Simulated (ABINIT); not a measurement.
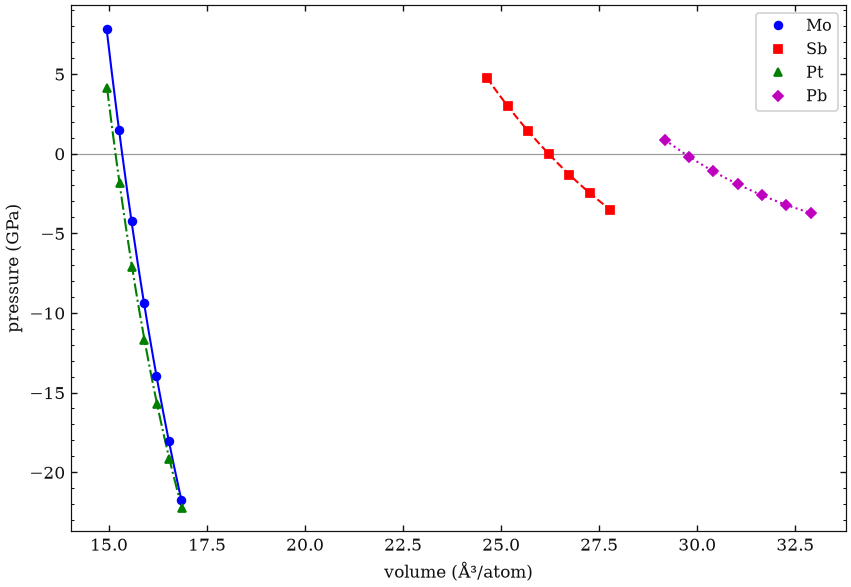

Plotted: pressure against volume, with one curve for each element, for Mo, Pb, Pt and Sb (all in space group Im-3m (No. 229)).

Method: plane-wave DFT, no spin polarisation; energies at scaled volumes of the given cell, shape and fractions fixed, counted from the fit's minimum, third-order Birch-Murnaghan fit (ABINIT 10.8.3). Level: PBEsol.

```csv
setting,value
occupations,Fermi–Dirac
smearing width,0.05 eV
potentials,PseudoDojo NC SR PBEsol v0.4.1 standard
```

Settings that differ: Mo: wave cutoff 1090 eV, k mesh 12×12×12; Sb: wave cutoff 1090 eV, k mesh 10×10×10; Pt: wave cutoff 1140 eV, k mesh 12×12×12; Pb: wave cutoff 762 eV, k mesh 9×9×9.

> Order the curves by fitted equilibrium volume, smallest first.

Pt 15.167, Mo 15.337, Sb 26.247, Pb 29.679 Å³/atom.

> Order the curves by fitted bulk modulus, smallest first.

Pb 49.0, Sb 67.7, Pt 278.9, Mo 283.2 GPa.

> For Mo: read off the course of the pressure.

It falls from 7.84 GPa at volume 14.94 Å³/atom to −21.74 GPa at 16.85 Å³/atom, and changes sign near 15.34 Å³/atom.

> For Sb: how does the pressure vary with volume?

It falls from 4.75 GPa at volume 24.64 Å³/atom to −3.53 GPa at 27.79 Å³/atom, and changes sign near 26.21 Å³/atom.

> For Pt: read off the course of the pressure.

It falls from 4.13 GPa at volume 14.95 Å³/atom to −22.22 GPa at 16.86 Å³/atom, and changes sign near 15.17 Å³/atom.

Caveats: pressures at fixed basis lie under the slope of the energies; spin-orbit coupling left out, heavy elements (Pt, Pb).

Run times: 4 timed runs behind this (PBEsol equation of state) took 2 to 2.5 min of wall time each, on one thread of various Arm Neoverse and Intel Xeon processors. Launch command: `abinit run.abi > log 2>&1`. The hosts were shared with other jobs.
